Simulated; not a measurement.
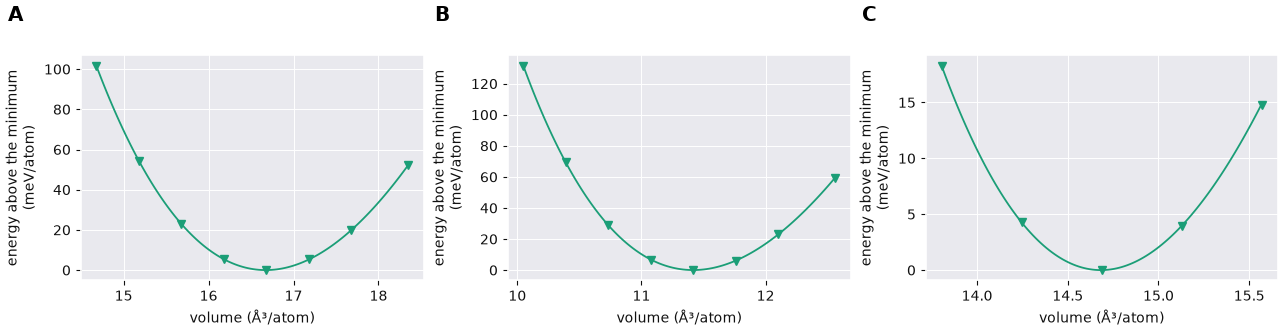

Each panel shows the energy above the minimum against volume for one of these solids: Al₃Cu, P4/mmm (No. 123); Ni₂Ge, P6_3/mmc (No. 194); Ti, Fm-3m (No. 225).

Computed with an electronic-structure code: third-order Birch-Murnaghan fit to density functional energies at scaled volumes of the given relaxed cell, shape and atoms relaxed at each volume (as far as symmetry leaves them free); energies count from the fitted minimum; plane waves with PAW datasets, Γ-centred k mesh. Level: PBEsol, no spin polarisation.

### Match the panels to the solids.

A is Ti (energy above the minimum from 0.0 meV/atom to 101.8 meV/atom, V0 16.67 Å³/atom, B0 114 GPa); B is Ni₂Ge (energy above the minimum from 0.0 meV/atom to 131.7 meV/atom, V0 11.42 Å³/atom, B0 200 GPa); C is Al₃Cu (energy above the minimum from 0.0 meV/atom to 18.3 meV/atom, V0 14.68 Å³/atom, B0 99.4 GPa).

For Ni₂Ge, limits of the calculation: no spin polarisation, a magnetic state may lie lower.

Cost: 21 of the runs behind this took 1.2 to 45 s of wall time each (median 28 s), on 1 to 2 threads of various AMD EPYC, Arm Neoverse and Intel Xeon processors. The hosts were shared, so the times are rough. The program was a development build.
